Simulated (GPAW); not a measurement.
System: PtS₂ (space group P-3m1).

Computed with GPAW 26.7.0: PAW DFT in plane waves, on a grid or in atomic orbitals, no spin polarisation; energies at scaled volumes of the given cell, shape and fractions fixed, counted from the fit's minimum, third-order Birch-Murnaghan fit. All runs: no spin polarisation.

occupations Fermi–Dirac; smearing width 0.05 eV; wave cutoff 600 eV.

Settings that differ: PBEsol: k mesh 9×9×5, potentials PAW-data-sets-made-by gpaw-setup-for-the-functional; LDA: k mesh 7×7×4, potentials GPAW-PAW-data-sets-(gpaw-data-1.2.1).

Predict the energy against volume, with one curve for each functional. The cases: PBEsol; LDA.

The fitted equilibrium volumes, smallest first, are LDA 18.640, PBEsol 19.052 Å³/atom. The fitted bulk moduli, smallest first, are PBEsol 137.7, LDA 146.3 GPa.

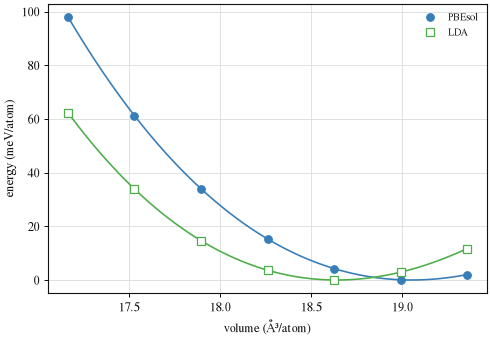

Caveats: spin-orbit coupling left out, heavy elements; the atomic fractions, and in a volume scan the shape, are frozen while scaling, which makes layered, chain and framework solids too stiff.

Wall-clock times with 3 atoms in the input: LDA equation of state, 2.5 min on one thread of Arm Neoverse V2; PBEsol equation of state, 11 min on one thread of Intel Xeon at 2.5 GHz (Skylake/Cascade Lake). Each time covers all that its run computed. The hosts were shared, so the times are rough.
